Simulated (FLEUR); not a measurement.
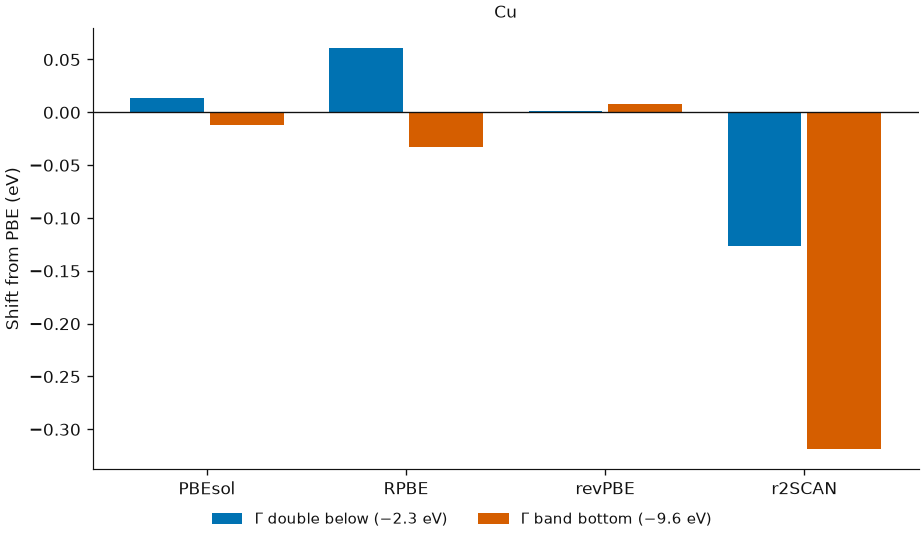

Levels near the Fermi level of fcc Cu, space group Fm-3m (No. 225), 1 atom in the primitive cell (cubic a = 3.615 Å), a metal, by five methods on one cell, as shifts from PBE. Each level is counted from the Fermi level of its run and named by k point, degeneracy (spin aside) and side; the legend gives its PBE energy; the band bottom is the lowest valence level above the core-like shells.

Question: Which method departs most from PBE, and how?

Answer: r2SCAN: it moves Γ double below by −0.13 eV and Γ band bottom by −0.32 eV. At these levels the other methods stay within 0.06 eV of PBE.

Question: How does the occupied bandwidth compare?

Answer: The Fermi level lies 9.60 eV (PBE), 9.61 eV (PBEsol), 9.63 eV (RPBE), 9.59 eV (revPBE) and 9.91 eV (r2SCAN) above the band bottom.

| method | Γ double below (eV) | Γ band bottom (eV) |
| --- | --- | --- |
| PBE | −2.34 | −9.60 |
| PBEsol | −2.33 | −9.61 |
| RPBE | −2.28 | −9.63 |
| revPBE | −2.34 | −9.59 |
| r2SCAN | −2.47 | −9.91 |

Settings. PBE: all-electron, 13×13×13 k mesh, Fermi-Dirac smearing of 0.05 eV (FLEUR). PBEsol: all-electron, 13×13×13 k mesh, Fermi-Dirac smearing of 0.05 eV (FLEUR MaX-R8.1 (later development tree)). RPBE: all-electron, 13×13×13 k mesh, Fermi-Dirac smearing of 0.05 eV (FLEUR). revPBE: all-electron, 13×13×13 k mesh, Fermi-Dirac smearing of 0.05 eV (FLEUR). r2SCAN: all-electron, 13×13×13 k mesh, Fermi-Dirac smearing of 0.05 eV (FLEUR). No run carries moments or holds spin-orbit coupling.

r2SCAN: the meta-GGA is that of a development version, with a GGA for the radial functions and cores and without core tails. The Fermi levels are those of this mesh and smearing.

Wall times: RPBE band structure, 5.1 s; PBE band structure, 5.6 s; revPBE band structure, 7.5 s; PBEsol band structure, 13 s; r2SCAN equation of state, 18 s. They ran on one thread of various Arm Neoverse and Intel Xeon processors. Launch command of the longest: `inpgen -f crystal.txt -profile fastHighL; fleur_MPI`. The times give a sense of scale, and aren't a controlled comparison. The hosts were shared with other jobs, which can slow a run.
